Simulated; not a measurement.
Cell and atoms:

```cif
data_structure
_symmetry_space_group_name_H-M 'P 1'
_symmetry_Int_Tables_number 1
_cell_length_a 5.0074
_cell_length_b 5.0074
_cell_length_c 11.2594
_cell_angle_alpha 90.000
_cell_angle_beta 90.000
_cell_angle_gamma 120.000
_cell_volume 244.49
loop_
_atom_site_label
_atom_site_type_symbol
_atom_site_fract_x
_atom_site_fract_y
_atom_site_fract_z
_atom_site_occupancy
Ga1 Ga 0.53925 0.53925 0.50000 1
Ga2 Ga 0.00000 0.46075 0.16667 1
Ga3 Ga 0.46075 0.00000 0.83333 1
P1 P 0.53788 0.53788 0.00000 1
P2 P 0.00000 0.46212 0.66667 1
P3 P 0.46212 0.00000 0.33333 1
O1 O 0.26769 0.41220 0.62638 1
O2 O 0.58780 0.85548 0.95972 1
O3 O 0.14452 0.73231 0.29305 1
O4 O 0.85548 0.58780 0.04028 1
O5 O 0.73231 0.14452 0.70695 1
O6 O 0.41220 0.26769 0.37362 1
O7 O 0.40721 0.31148 0.89382 1
O8 O 0.68852 0.09573 0.22715 1
O9 O 0.90427 0.59279 0.56049 1
O10 O 0.09573 0.68852 0.77285 1
O11 O 0.59279 0.90427 0.43951 1
O12 O 0.31148 0.40721 0.10618 1
```

**What would you see if this were drawn?**

The material is GaPO$_{4}$. Space group: P3_121 (No. 152). Lattice: primitive hexagonal. Cell content 3 Ga, 3 P, 12 O; Z = 3. Each Ga has four O in a tetrahedral arrangement at 1.84 to 1.85 Å. P bonds to four O in a tetrahedral arrangement at 1.55 Å. Each O has one Ga and one P in a bent arrangement (1.84 to 1.85 Å to Ga, 1.55 Å to P). The bonds build a three-dimensional framework.

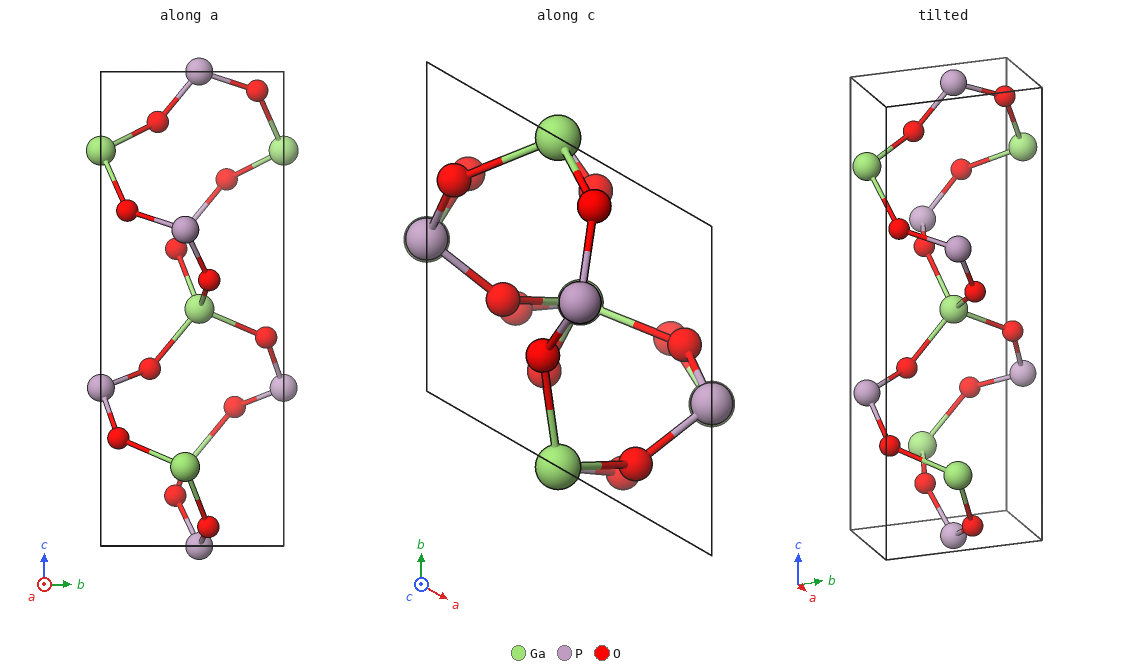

Structure drawing (ball-and-stick), viewed along the a axis, along the c axis and slightly off an axis. The outline marks the conventional unit cell.

Its origin is a structure listed in the Materials Project. A relaxation with the program, DFT, PBE, plane waves, PAW gave the geometry drawn.

Time and hardware: the PBE relaxation behind this (18 atoms in its input) took 2.3 min of wall time on one NVIDIA H100 GPU, with 2 threads of AMD EPYC 7R13 (Zen 3). The host was shared with other jobs. The program was a development build.
